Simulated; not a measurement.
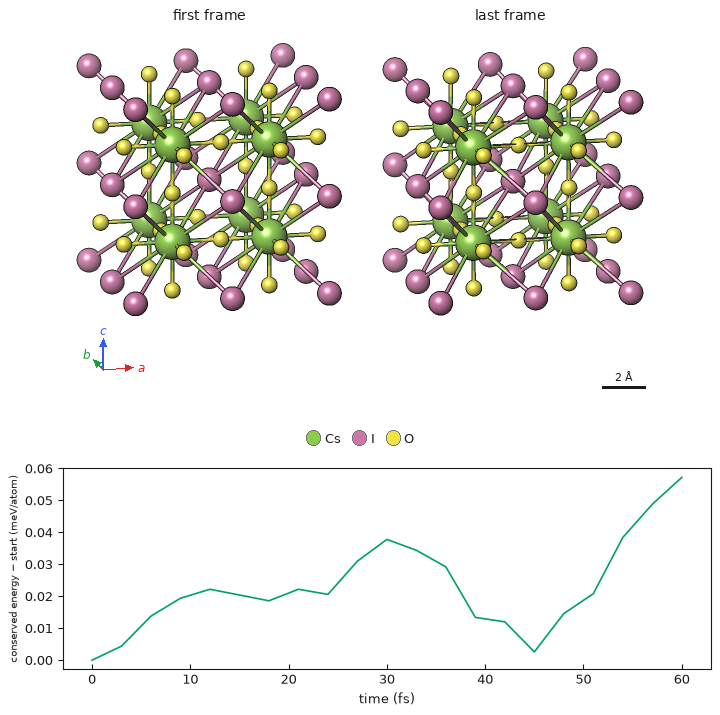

Molecular dynamics of a 5-atom cell of CsIO$_{3}$ (set up in Pm-3m), 60 fs long. Style: ball-and-stick. Shown: the simulation cell, slightly off an axis. Bonds to atoms that aren't drawn are left out.

The calculation used an electronic-structure code, DFT, PAW plane waves, PBE. Settings: plane-wave cutoff 420 eV; k-point mesh 4 × 4 × 4; cold smearing 0.15 eV; Langevin thermostat and barostat (NPT); set temperature 300 K; time step 3 fs; target pressure 0 GPa.

Input file:
```yaml
crystal:
  lattice:
    - [4.686349, 0.0, 0.0]
    - [0.0, 4.686349, 0.0]
    - [0.0, 0.0, 4.686349]
  atoms:
    - { symbol: Cs, position: [0.0, 0.0, 0.0] }
    - { symbol: I, position: [0.5, 0.5, 0.5] }
    - { symbol: O, position: [0.0, 0.0, 0.5] }
    - { symbol: O, position: [0.5, 0.0, 0.0] }
    - { symbol: O, position: [0.0, 0.5, 0.0] }
kpoints:
  mp_grid: { grid: [4, 4, 4] }
magnetization:
  spin_polarized: false
scf:
  occupations: { method: cold, width: 0.15 }
hamiltonian:
  pseudopotentials: { kind: paw }
  xc: pbe
basis:
  ecutwfc: 420
md:
  timestep: 3.0
  n_steps: 20
  ensemble: npt_langevin
  temperature: 300.0
  initial_velocities: maxwell_boltzmann
  seed: 188629
  pressure: 0.0
```

Run as
```bash
dft run input.yaml --threads 2 --pin off --max-ram 2560MiB --backend cpu --events-out ev --progress --plain --runs-dir out
```

### Is this trajectory numerically sound?

The conserved quantity stays between 0 and 0.057 meV per atom of its start. A straight-line fit has a slope that amounts to +0.026 meV per atom over 60 fs (under 0.1 % of the mean kinetic energy), and the ripple about it is 0.1 % of the kinetic energy's fluctuation. With a drift under 2 % and a ripple under 7 %, the integration is accurate. Over the second half the temperature averages 309 K (spread ±40 K). The potential energy in the second half lies on average 9.1 meV per atom below the first frame. The mean pressure there is −1.0 GPa. The volume ends −5.4 % from the start.

Time and hardware: the run behind this (5 atoms in its input) needed 80 s of wall time on 2 threads of Arm Neoverse V2. The host was shared with other jobs. The program was a development build.
